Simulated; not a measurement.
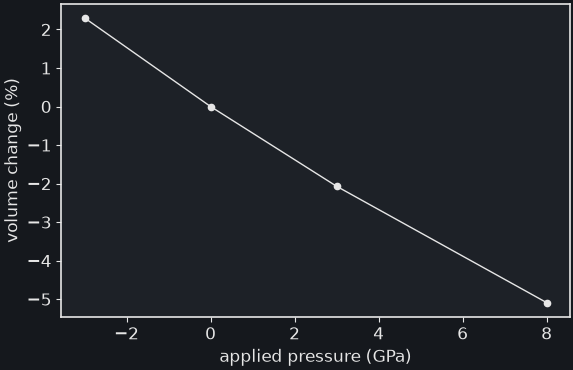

Caption: Volume change against applied pressure for NbAs₂, space group C2/m (No. 12).

The volume change falls from 2.30 % at applied pressure −3 GPa to −5.09 % at 8 GPa. The solid is metallic at every point.

Method: volume, enthalpy and cell of a crystal along a series of hydrostatic pressures at zero temperature, keeping its symmetry; changes are against the given cell; the k mesh follows the cell and the gap; plane waves with PAW datasets, Γ-centred k mesh. Level: PBEsol, no spin polarisation.

wave cutoff 420 eV; occupations Gaussian; k mesh at zero pressure 12×12×6; smearing width at zero pressure 0.1 eV.

Cell as given: a = 4.960 Å, b = 4.960 Å, c = 7.773 Å, α = 117.49°, β = 117.49°, γ = 39.61°; 6 atoms.

One of the inputs:
```
crystal:
  lattice:
    - [4.6227393092, -1.6649170325, 0.0010447909]
    - [4.6227393092, 1.6649170325, 0.0010447909]
    - [-3.7793110943, 0.0, 6.7085088597]
  atoms:
    - { symbol: Nb, position: [0.156827471, 0.156827471, 0.1956157923] }
    - { symbol: Nb, position: [0.843172529, 0.843172529, 0.8043842077] }
    - { symbol: As, position: [0.405188396, 0.405188396, 0.108215762] }
    - { symbol: As, position: [0.594811604, 0.594811604, 0.891784238] }
    - { symbol: As, position: [0.8588087624, 0.8588087624, 0.4717051597] }
    - { symbol: As, position: [0.1411912376, 0.1411912376, 0.5282948403] }
basis:
  ecutwfc: 420
kpoints:
  mp_grid: { grid: [12, 12, 6] }
hamiltonian:
  xc: pbesol
scf:
  occupations: { method: gaussian, width: 0.1 }
output:
  forces: true
  stress: true
  eigenvalues: true
  write_density: true
  write_potential: true
  elf: true
  volumetric_format: npy
relax:
  adjacent_minimum: "off"
  f_tol: 0.008
  max_steps: 50
  cell: { stress_tol: 0.08, p_target: 3.0 }
```

Launched with:
```bash
dft run input.yaml --threads 1 --pin off --max-ram 2560MiB --backend cpu --events-out ev --progress --plain --runs-dir out
```

Run times: 3 of the runs behind this (inputs of 6 atoms) took 5.1 to 7.6 min of wall time each, on one thread of Arm Neoverse V1. The hosts were shared, and the program was a development build.
